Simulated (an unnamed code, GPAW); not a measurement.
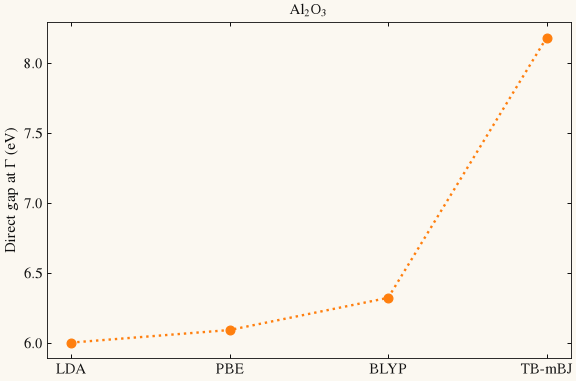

Direct gap at Γ, by several methods on one cell of Al₂O₃, space group R-3 (No. 148), 10 atoms in the primitive cell; a = 4.798 Å, c = 13.388 Å (hexagonal axes). All runs are without spin-orbit coupling and carry no moments. The cell is at 8 GPa in PBE.

| method | program | Γ (eV) |
| --- | --- | --- |
| LDA | unnamed code | 6.00 |
| PBE | unnamed code | 6.09 |
| BLYP | unnamed code | 6.32 |
| TB-mBJ | GPAW | 8.18 |

### What does r2SCAN give? It was run as: r2SCAN, unnamed-code PAW, 7×7×7 k mesh, 500 eV cutoff, Fermi-Dirac smearing of 0.05 eV (unnamed code).

A meta-GGA of this kind opens the gap over the LDA and GGA values shown, the highest of which is 6.32 eV (BLYP) at Γ. r2SCAN gives 6.95 eV at Γ, which is +0.86 eV from PBE at Γ.

### How do the methods rank at Γ?

From low to high: LDA 6.00, PBE 6.09, BLYP 6.32, r2SCAN 6.95, TB-mBJ 8.18 eV.

Settings. LDA: unnamed-code PAW, 7×7×7 k mesh, 420 eV cutoff, Fermi-Dirac smearing of 0.05 eV (unnamed code). PBE: unnamed-code PAW, 7×7×7 k mesh, 420 eV cutoff, Gaussian smearing of 0.011 eV (unnamed code). BLYP: unnamed-code PAW, 7×7×7 k mesh, 420 eV cutoff, Fermi-Dirac smearing of 0.05 eV (unnamed code). TB-mBJ: GPAW PAW data sets for LDA (gpaw-data 1.2.1), 6×6×6 k mesh, 800 eV cutoff, Fermi-Dirac smearing of 0.05 eV (GPAW).

These are five of the 12 methods that were run on this cell. The runs come from different programs and meshes, which adds differences of its own. The usual form of Al2O3 is corundum. LDA, BLYP, r2SCAN and TB-mBJ: the PAW data sets were made with another functional. LDA, GGA and most meta-GGA functionals understate gaps. TB-mBJ: this is a model potential built to give gaps, with no total energy.

Wall-clock times with 10 atoms in the input: LDA band structure in the unnamed code, 5.3 s on 4 threads; PBE single point in the unnamed code, 6.3 s on 4 threads; BLYP band structure in the unnamed code, 7.6 s on 4 threads; r2SCAN band structure in the unnamed code, 15 s on 4 threads. They ran on various Arm Neoverse and Intel Xeon processors. The times give a sense of scale, and aren't a controlled comparison. The hosts were shared with other jobs. The unnamed code was a development build.
